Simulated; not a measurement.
# Run report: TiCl3, single-point calculation (part 2 of 2)

The same run, continued: TiCl3 (8 atoms in the cell); DFT PBEsol+U+J, scalar-relativistic, plane waves, PAW, U = 2 eV, J = 0.7 eV on Ti atom 1 d; U = 2 eV, J = 0.7 eV on Ti atom 2 d, spin-polarised; cutoff 420 eV, 4×4×3 k-mesh, Gaussian smearing of 0.05 eV, collinear spins. The structure derives from an entry of the Crystallography Open Database. It belongs to a series of runs on one base structure; here: ferromagnetic start, free, natural orbitals of the symmetric run filled by rank.

Geometry of the input (Å; fractional positions):
```
6.2700  0.0000  0.0000
-3.1350  5.4300  0.0000
0.0000  0.0000  5.8200
Ti 0.0000  0.0000  0.0000
Ti 0.0000  0.0000  0.5000
Cl 0.3150  0.0000  0.2500
Cl 0.3150  0.3150  0.7500
Cl 0.0000  0.3150  0.2500
Cl 0.6850  0.0000  0.7500
Cl 0.6850  0.6850  0.2500
Cl 0.0000  0.6850  0.7500
```

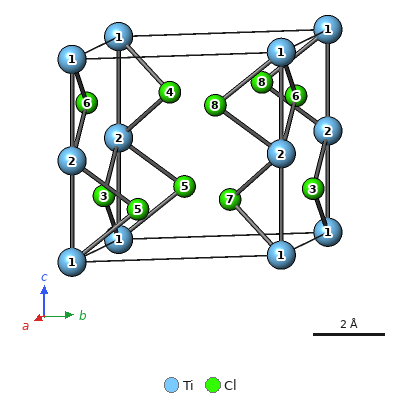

Figure 1. The input geometry (ball-and-stick view of the cell of the calculation, seen slightly off an axis; atoms are numbered from 1 in the order of the input).

### What the program printed, continued
```
--- Per-component energies (eV) ---
  E_band       = -675.164995
  E_kinetic    = 1501.360453
  E_local      = -4873.587453  (includes V_loc(G=0)·N_el)
  E_nonlocal   = 191.736551
  E_hartree    = 1896.632955
  E_xc         = -826.101441
  E_vxc        = -966.977193  (∫ρ·V_xc dr)
  E_hubbard    = 1.787907  (on-site DFT+U / exact-exchange correction)
  E_vhub       = 0.292940  (the Hubbard potential's part of the band-sum identity)
  E_paw        = -5893.826230  (= ΣΔE_a)
  E_vpaw       = -321.244861  (= ΣTr[D̂ρ^β])
  E_aug_tail   = 0.000789  (compensation charges beyond the density's cutoff)
  E_ewald      = -3321.725769
  E_core_change = 0.749361  (= ΣΔE_core)
  E_smearing   = -0.009445  (= −TS)
  E_closure    = 0.000000  (closes the sum)
  Σ components = -11322.982322   (vs F -11322.982322, Δ=0.00e0)
--- DFT+U+J on-site energies (Liechtenstein; fll double counting; per corrected site; eV) ---
  site 0 (l=d): U=2.0000  J=0.7000  Tr N=2.5253  E_int=4.348725  E_dc=3.454771  E_U=0.893954
  site 1 (l=d): U=2.0000  J=0.7000  Tr N=2.5253  E_int=4.348725  E_dc=3.454771  E_U=0.893954
--- Specified on-site occupations, and those of the state reported ---
  electrons in the specified blocks: 2.3000 specified, 5.0506 found
  site 0 (l=d) ↑: largest change of an orbital's occupation 0.2559; electrons 1.0500 specified, 1.7482 found; spectral distance 0.4485
  site 1 (l=d) ↑: largest change of an orbital's occupation 0.2559; electrons 1.0500 specified, 1.7482 found; spectral distance 0.4485
  site 1 (l=d) ↓: largest change of an orbital's occupation 0.2271; electrons 0.1000 specified, 0.7772 found; spectral distance 0.3466
  site 0 (l=d) ↓: largest change of an orbital's occupation 0.2271; electrons 0.1000 specified, 0.7772 found; spectral distance 0.3466
--- Forces (eV/Å), atoms counted from 1 ---
  atom   1  Ti    -0.00000000     0.00000000    -0.00000000
  atom   2  Ti    -0.00000000     0.00000000     0.00000000
  atom   3  Cl    -0.65953181    -0.00000000     0.00000000
  atom   4  Cl    -0.32976591    -0.57117131     0.00000000
  atom   5  Cl     0.32976591    -0.57117131     0.00000000
  atom   6  Cl     0.65953181     0.00000000     0.00000000
  atom   7  Cl     0.32976591     0.57117131     0.00000000
  atom   8  Cl    -0.32976591     0.57117131     0.00000000
  max |Σ_I F_I| component: 6.66e-16 eV/Å
--- Stress (GPa, compression-positive) ---
       -2.592979      -0.000000       0.000000
       -0.000000      -2.592979       0.000000
        0.000000       0.000000      -0.314304
  P = ⅓ Tr σ = -1.8334 GPa (-18.334 kbar)
--- Band table (eV; the first three rows and the last of 16) ---
  k-point 0 ↑: bands = ["-53.9034", "-53.8622", "-30.3259", "-30.2967", "-30.2967", "-30.2457", "-30.2457", "-29.9460", "-11.6693", "-10.8462", "-10.8171", "-10.8171", "-10.7692", "-10.7692", "-1.6489", "-1.2975", "-0.5438", "-0.5438", "0.0788", "0.3272", "0.3272", "0.3889", "0.3889", "0.5972", "0.5972", "0.7649", "1.0415", "1.0415", "1.7178", "2.0491", "2.0904", "2.0904", "2.6579", "5.1237", "5.1237", "5.1406", "5.1406", "5.3349", "6.2365", "6.2365", "6.9840", "6.9840"]
  k-point 1 ↑: bands = ["-53.8922", "-53.8715", "-30.2839", "-30.2839", "-30.2584", "-30.2584", "-30.2337", "-30.0437", "-11.4802", "-11.0710", "-10.8021", "-10.8021", "-10.7781", "-10.7781", "-1.2467", "-0.6713", "-0.4544", "-0.4544", "-0.3578", "-0.1881", "-0.1881", "0.3786", "0.3786", "0.5633", "0.5633", "0.8808", "0.9740", "1.4460", "1.6507", "1.6507", "2.0699", "2.0699", "3.3705", "4.5550", "5.0166", "5.0166", "5.0428", "5.0428", "6.6516", "6.6516", "7.0247", "7.0247"]
  k-point 2 ↑: bands = ["-53.9034", "-53.8621", "-30.3259", "-30.2968", "-30.2967", "-30.2457", "-30.2457", "-29.9460", "-11.5854", "-10.8984", "-10.8493", "-10.8206", "-10.7958", "-10.7614", "-1.5616", "-1.1584", "-0.5600", "-0.4043", "0.0886", "0.2012", "0.3011", "0.3493", "0.4848", "0.5231", "0.6180", "0.8297", "0.8319", "1.2703", "1.5635", "1.8135", "1.9505", "2.1093", "2.6637", "4.9986", "5.0974", "5.1354", "5.1384", "5.3740", "6.2753", "6.3984", "7.0085", "7.1027"]
  k-point 7 ↓: bands = ["-53.0679", "-53.0470", "-29.6194", "-29.6194", "-29.5929", "-29.5929", "-29.0948", "-28.9072", "-11.2789", "-10.9402", "-10.9221", "-10.8879", "-10.8435", "-10.8175", "-0.9226", "-0.6590", "-0.4267", "-0.3078", "-0.3030", "-0.0253", "0.2504", "0.4233", "0.4550", "0.5873", "0.6246", "1.2484", "1.2948", "1.3453", "1.7010", "1.7198", "1.8251", "2.1201", "5.5520", "5.6030", "5.6542", "5.6549", "6.0136", "6.7288", "6.7476", "7.0994", "7.2135", "7.4877"]
Occupation matrices written to [file]
--- Löwdin populations: 8 sites ---
  site symbol       q [e]    m [muB]
     0     Ti     10.9940     0.9822
     1     Ti     10.9940     0.9822
     2     Cl      7.2825     0.0004
     3     Cl      7.2825     0.0004
     4     Cl      7.2825     0.0004
     5     Cl      7.2825     0.0004
     6     Cl      7.2825     0.0004
     7     Cl      7.2825     0.0004
  spilling = 0.004806 (of n_electrons = 66.000000)
--- Occupation matrices: 2 shells (run DFT+U table (all-electron-ortho-atomic); ε = 4.97e-3) ---
  Ti0 d_3D: site group D3d (-3m)
  Ti0 d_3D up     Tr n = 1.7482  λ = 0.181 0.181 0.276 0.276 0.834  [2× xz 0.35 Eg(1.00) | 2× x2-y2 0.35 Eg(1.00) | z2 1.00 A1g(1.00)]
  Ti0 d_3D dn     Tr n = 0.7772  λ = 0.078 0.102 0.102 0.247 0.247  [z2 1.00 A1g(1.00) | 2× x2-y2 0.31 Eg(1.00) | 2× xz 0.31 Eg(1.00)]
  specified occupation → Ti0 d_3D up: matrix, ‖Δ‖_F = 0.4485, Tr Δ = -0.6982, displaced = 0.4847, d_λ = 0.4485; orbital distance = 0.0000
  specified occupation → Ti0 d_3D dn: matrix, ‖Δ‖_F = 0.3466, Tr Δ = -0.6772, displaced = 0.3386, d_λ = 0.3466; orbital distance = 0.0000
  Ti1 d_3D: site group D3d (-3m)
  Ti1 d_3D up     Tr n = 1.7482  λ = 0.181 0.181 0.276 0.276 0.834  [2× xz 0.35 Eg(1.00) | 2× x2-y2 0.35 Eg(1.00) | z2 1.00 A1g(1.00)]
  Ti1 d_3D dn     Tr n = 0.7772  λ = 0.078 0.102 0.102 0.247 0.247  [z2 1.00 A1g(1.00) | 2× x2-y2 0.31 Eg(1.00) | 2× xz 0.31 Eg(1.00)]
  specified occupation → Ti1 d_3D up: matrix, ‖Δ‖_F = 0.4485, Tr Δ = -0.6982, displaced = 0.4847, d_λ = 0.4485; orbital distance = 0.0000
  specified occupation → Ti1 d_3D dn: matrix, ‖Δ‖_F = 0.3466, Tr Δ = -0.6772, displaced = 0.3386, d_λ = 0.3466; orbital distance = 0.0000
  Tr n, λ and their labels are of the run-group-symmetrised matrices; stabiliser: 24 of 48 elements of G0×{1,Θ} (closed), max defect 3.9e-16 at τ = 1.1e-3
```

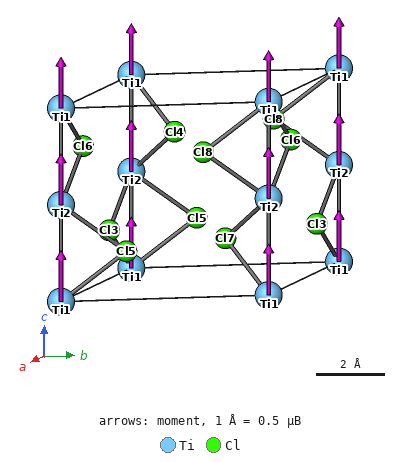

Figure 2. Magnetic moments of the sites as pink arrows (ball-and-stick view of the cell of the calculation, seen slightly off an axis; atoms are numbered from 1 in the order of the input); small moments hardly show. The run is collinear, so the axis drawn is arbitrary. Site moments: Ti1, Ti2 (0.78 μB). They are counted near the atoms and needn't add up to the moment of the cell.

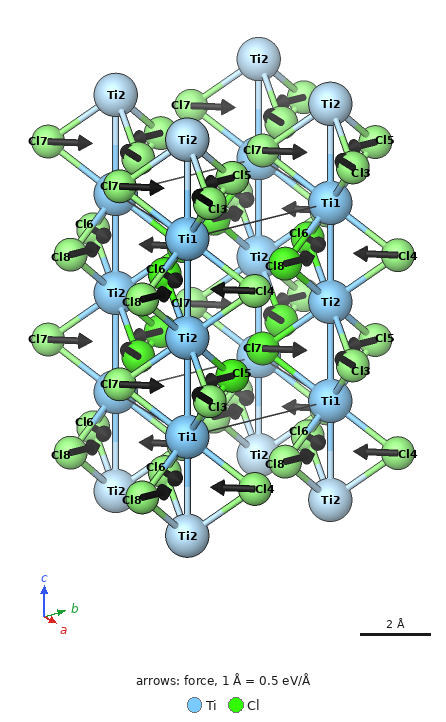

Figure 3. Forces on the atoms as black arrows (ball-and-stick view of the cell of the calculation, seen slightly off an axis; neighbours outside the cell are drawn fainter; atoms are numbered from 1 in the order of the input). The largest act on all 6 Cl atoms (0.66 eV/Å). The geometry is not a stationary point of this energy.

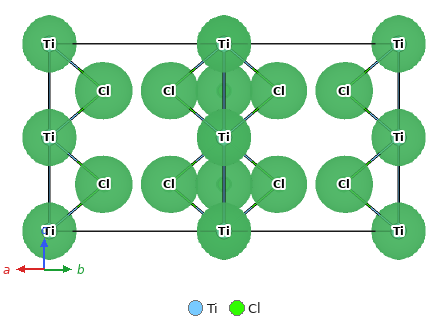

Figure 4. Isosurface of the valence pseudo-density at 0.8 e/Å³ (green), seen along [110]. Sticks mark near contacts. The outline is the cell set on symmetry axes. At this value the density breaks into separate islands; it holds about 60 % of the electrons treated as valence (semicore included). It is pinched off along the Ti–Cl (2.45 Å) and Ti–Ti (2.91 Å) contacts. On the grid the lowest density along these lines, outside the cores, is 0.38 e/Å³ (Ti–Cl, 2.45 Å) and 0.19 e/Å³ (Ti–Ti, 2.91 Å). In a PAW calculation such maps are meaningful between the atoms, not at the nuclei.

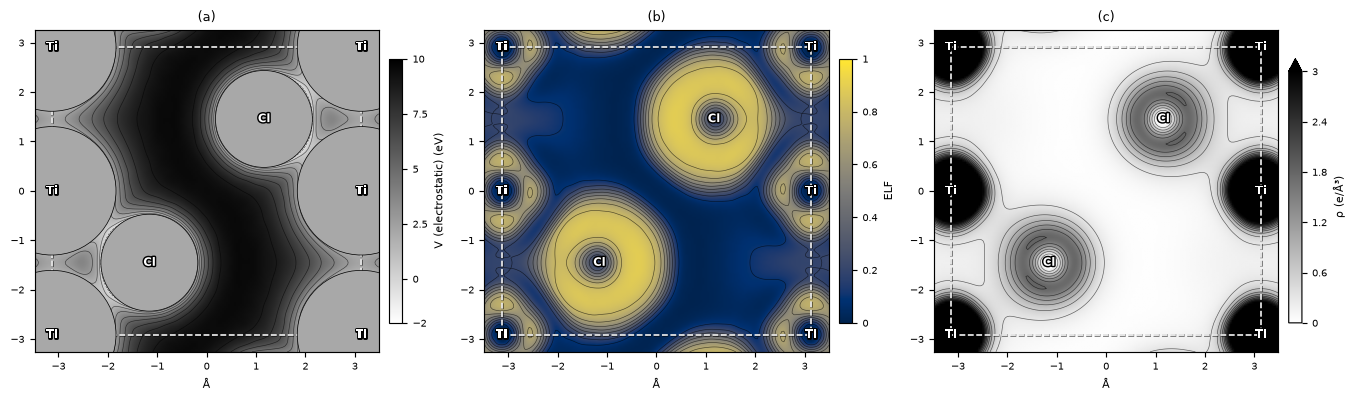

Figure 5. (a) electrostatic potential (local pseudopotential plus Hartree) felt by an electron; (b) electron localisation function; (c) valence charge density (pseudo) on the (100) plane of the conventional cell. Grey discs, where drawn, cover atomic cores. The section cuts through Ti and Cl sites. Ti–Cl (2.45 Å): the density is about 0.42 e/Å³ at the midpoint; the ELF is about 0.40 at the midpoint; a polar contact without a shared pair, in a metal. Ti–Ti (2.91 Å): ρ at the midpoint is about 0.19 e/Å³; the ELF is about 0.20 at the midpoint (no localised pair between them). Away from the nuclei the density in this plane falls to 0.02 e/Å³ at its lowest. The strong features right at Ti lie inside the PAW spheres (semicore, d or f shells) and say nothing about bonding. Outside the cores the potential energy rises away from the atoms and is highest about 1.8 Å from the nearest atoms; outside the discs it spans about 11 eV, and its zero is arbitrary.

### Key numbers

```tsv
quantity	value
outcome	converged
space group (tolerance 0.01 Å)	P6₃/mcm (193)
electrons treated	66
free energy	−11322.9823 eV
Fermi energy	4.894 eV
gap on the k-point mesh	none (metallic)
net moment of the cell	2.00 μB
integrated absolute moment	2.09 μB
pressure	−1.83 GPa
largest force (length of the vector)	0.660 eV/Å
wall time	4.7 s (CPU time 17 s)
peak memory	0.64 GiB
```

Hardware used: 4 threads of Arm Neoverse V2. The host was shared with other jobs. The program was a development build.
